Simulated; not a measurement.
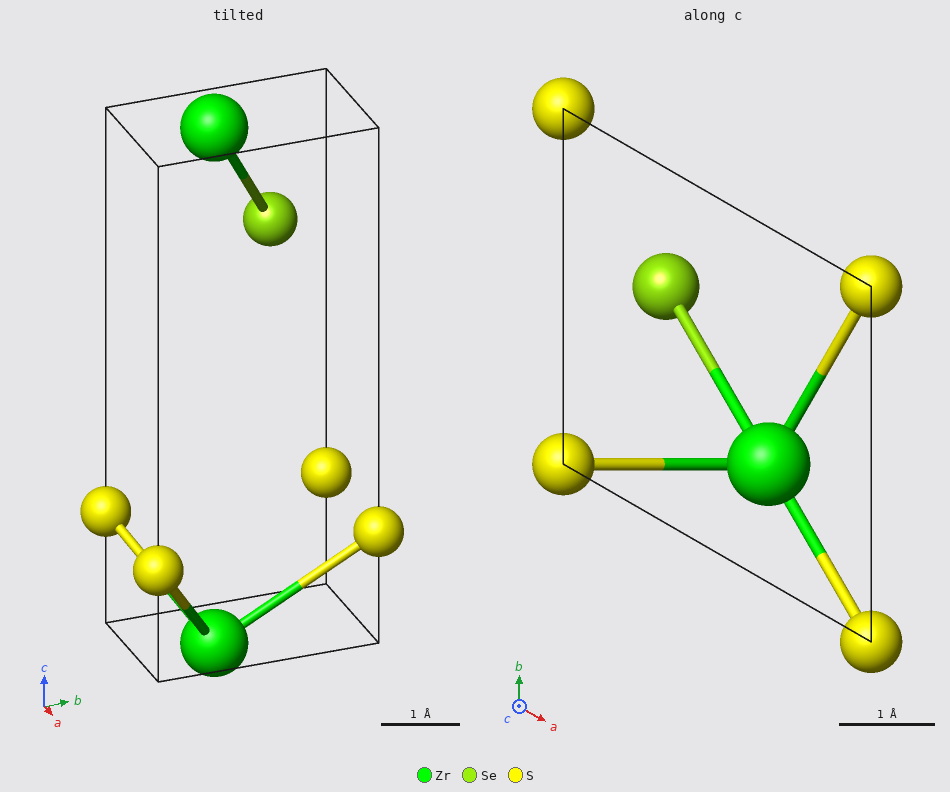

This ball-and-stick model is shown slightly off an axis and along the c axis. Atoms at the boundary of the conventional unit cell (the box) are drawn once for each face, edge or corner they touch. Cell: a = 3.74 Å, b = 3.74 Å, c = 6.81 Å, α = 90.00°, β = 90.00°, γ = 120.00°.

Starting structure: a structure listed in the Materials Project. Earlier steps of the study may have refined or changed the cell and positions. The program was used for an electronic-structure calculation on it.

Summary of the structure:

Chemical formula ZrSeS. The symmetry is that of P3m1 (No. 156), on a primitive hexagonal lattice. Cell content 1 Zr, 1 Se, 1 S; Z = 1. Zr is linked to three Se and three S in an octahedral arrangement (about 2.7 Å to Se, 2.6 Å to S). About every Se there are three Zr in a trigonal pyramidal arrangement at about 2.7 Å. Each S has three Zr in a trigonal pyramidal arrangement at about 2.6 Å. Some metal-metal contacts may not be counted. The contacts within bonding distance build ZrSeS layers parallel to (001).

Calculation details: DFT LDA, scalar-relativistic, plane waves, PAW; 420 eV cutoff, a 12×12×4 sampling of the Brillouin zone, Gaussian smearing of 0.02 eV, no spin polarisation.

How large a gap does the method give, if there is one?

A semiconductor at this level, with a gap of 0.56 eV, indirect.

How are the electrons shared out in a Bader analysis?

Zr +1.92 e; Se -0.89 e; S -1.03 e.

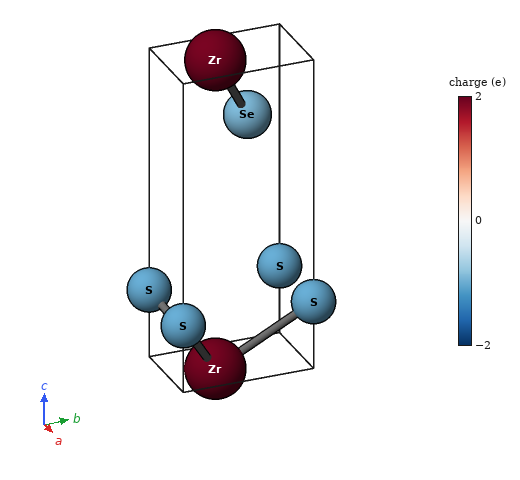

The atoms coloured by those charges. The run's cell of 3 atoms is drawn.

Are forces and stress small enough to call this relaxed?

No. The largest force is 0.45 eV/Å. The pressure is -4.3 GPa, so the cell would contract.

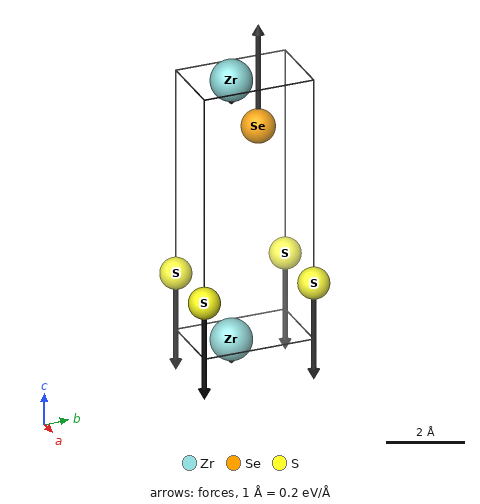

The forces as arrows. The run's cell of 3 atoms is drawn.

Timing: a run of the LDA single point behind this (3 atoms in its input) took 1.9 min on one thread of Intel Xeon Platinum 8259CL (Skylake/Cascade Lake), with a peak memory of 0.56 GiB. Launch command: `dft run input.yaml --threads 1 --pin off --max-ram 2560MiB --backend cpu --events-out ev --progress --plain --runs-dir out`. The host was shared with other jobs. The program was a development build.
